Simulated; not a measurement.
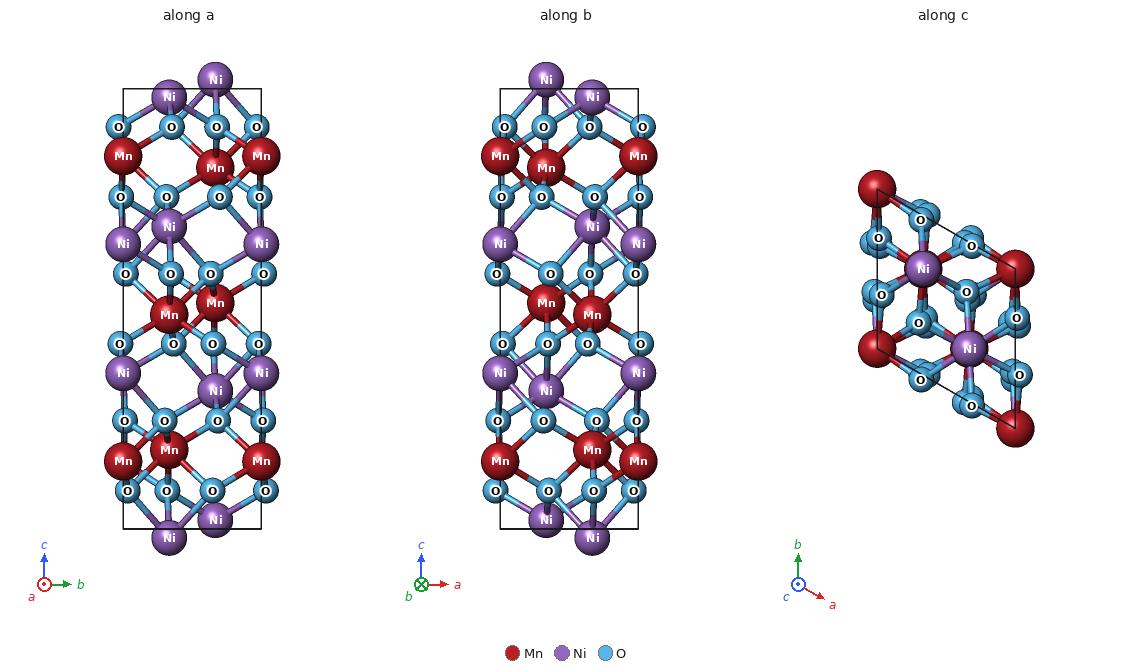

Drawn in the ball-and-stick manner and seen along the a axis, along the b axis and along the c axis. The lines enclose the conventional unit cell; boundary atoms appear with their images.

Cell parameters: a = 4.835 Å, b = 4.835 Å, c = 13.345 Å, α = 90.00°, β = 90.00°, γ = 120.00°.

The bonds drawn are Mn–O up to 2.34 Å, Ni–O up to 2.45 Å (cut-off distances).

The composition is MnNiO₃.

### Lattice type?

Rhombohedral (trigonal R) lattice; the crystal system is trigonal.

### What lies around O?

Two Mn and two Ni (about 1.9 Å to Mn, 1.9 to 2.1 Å to Ni).

### Give the coordination environment of Mn.

Each Mn has six O in a distorted octahedral arrangement at about 1.9 Å. Not all metal-metal contacts are counted.

The structure was taken from a structure listed in the Materials Project. Earlier steps of the study, as a rule a relaxation of our own, may have changed the cell and positions, so they can lie some per cent off the listed ones. The program was used for an electronic-structure calculation on it.

Time and hardware: the run behind this (10 atoms in its input, 2 SCF iterations) took 63 s of wall time on 2 threads of AMD EPYC 9R45 (Zen 5), with a peak memory of 2.2 GiB. The host was shared with other jobs. The program was a development build.
